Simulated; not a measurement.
## A point defect in Cs2S3: an electron-density study

Supercell: a = 11.19 Å, b = 11.19 Å, c = 13.38 Å, α = 113.39°, β = 113.39°, γ = 92.89°.

The calculation used DFT PBE, scalar-relativistic, plane waves, PAW.

Core electrons are frozen (PAW), so the maps are meaningful between the atoms, not at the nuclei.

### 1. The defect

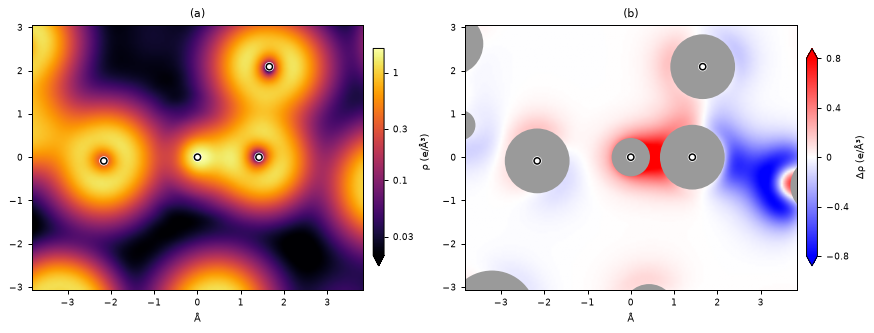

A point defect in Cs2S3, in a 40-site supercell (relaxed): (a) valence pseudo-density and (b) its difference from the perfect crystal, on a plane through the defect site (centre) and two of its neighbours; periodic copies of the defect may show near the edges. Circles mark nuclei; grey discs cover the cores in (b).

Host space group Cmc2_1; k mesh 1×1×1 (Γ alone, too coarse to place levels well against the band edges), Gaussian smearing of 0.05 eV; spin-polarised. The defect started at one place with small seeded moments; other sites and spin states weren't tried.

> Which defect is it: interstitial H, interstitial Li or a sulfur vacancy?

Interstitial H: the cell holds an extra atom off the host sites. Counted by group (filled d shells left out), the cell holds 1 valence electron more than the perfect one.

### 2. Spin

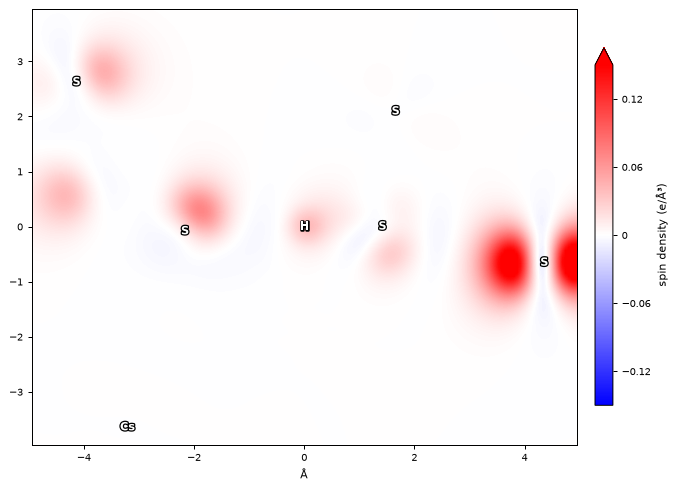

Interstitial H in Cs2S3 (40-site supercell, relaxed). Spin density (up less down): a map on a plane through the defect site (centre) and two of its neighbours; periodic copies of the defect may show near the edges.

> What does the spin density show?

The supercell carries 1.0 μB. The unpaired spin sits mostly on a few atoms away from the site: under 10 % lies on the two atoms within 1.7 Å of the site, out of 41. The largest shares are on one S atom 4.4 Å from the site (50 %), one S atom 4.1 Å from the site (15 %), one S atom 2.2 Å from the site (15 %) and one S atom 4.9 Å from the site (10 %). Shares are sums over atomic cells sized by the Bader volumes.

### 3. Changing the charge

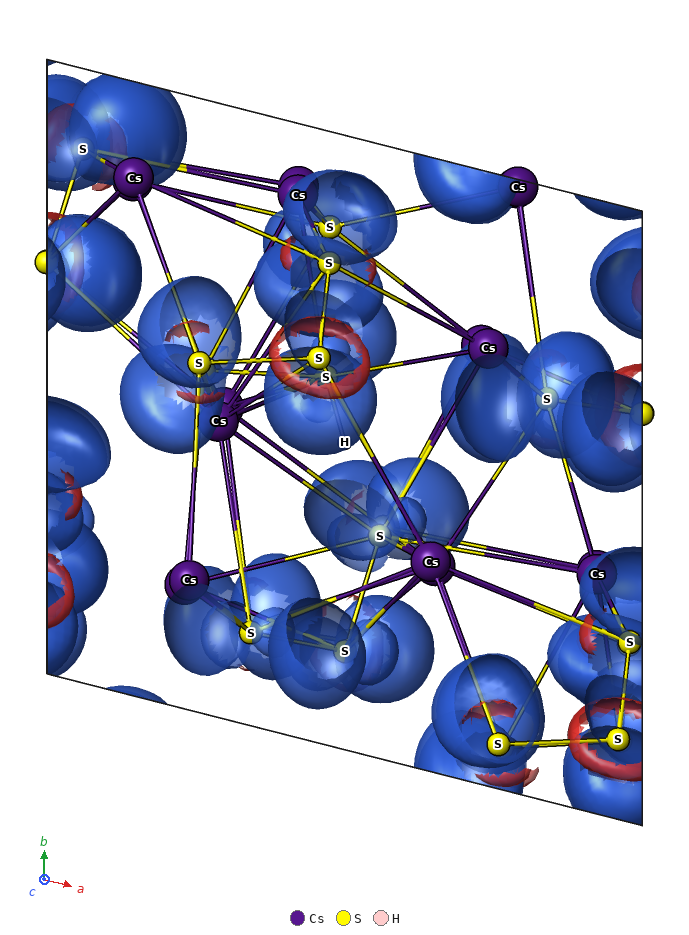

Interstitial H in Cs2S3 (40-site supercell, charge +1 at the neutral defect's positions). Change of density from the neutral defect, for each electron removed, positive where density is lost: blue surfaces at +0.002 and red ones at −0.002 1/Å³, in the supercell (defect at the centre) seen along the c axis (the regions close to the nuclei are left out). Cores are masked to 1.0 Å (Cs), 0.7 Å (S) and 0.4 Å (H).

Host space group Cmc2_1; k mesh 1×1×1 (Γ alone, too coarse to place levels well against the band edges), Gaussian smearing of 0.05 eV; spin-polarised; the charge is compensated by a uniform background, with no correction for the cell's size. The H atom has relaxed 2.3 Å away from where it was put; distances are from its end position. The defect started at one place with small seeded moments; other sites and spin states weren't tried.

> Where does the charge come from or go?

The map is the change of the whole density, so it holds the host's screening as well as the carrier: under 10 % of it stands above the even share that like atoms far from the site hold, and under 10 % lies on the two atoms within 1.7 Å of the site, out of 41.
- Shares are sums over atomic cells sized by the Bader volumes.
- The moment goes from 1.0 to 2.0 μB.
- The moment changes by about one μB, so the electron removed is of one spin; this alone doesn't say whether it belongs to the defect or to a host band.

Run times: 100 s (neutral defect), 5.9 s (perfect supercell) and 2.1 min (charged defect), on 4 threads of Arm Neoverse V1, with other jobs on the host.
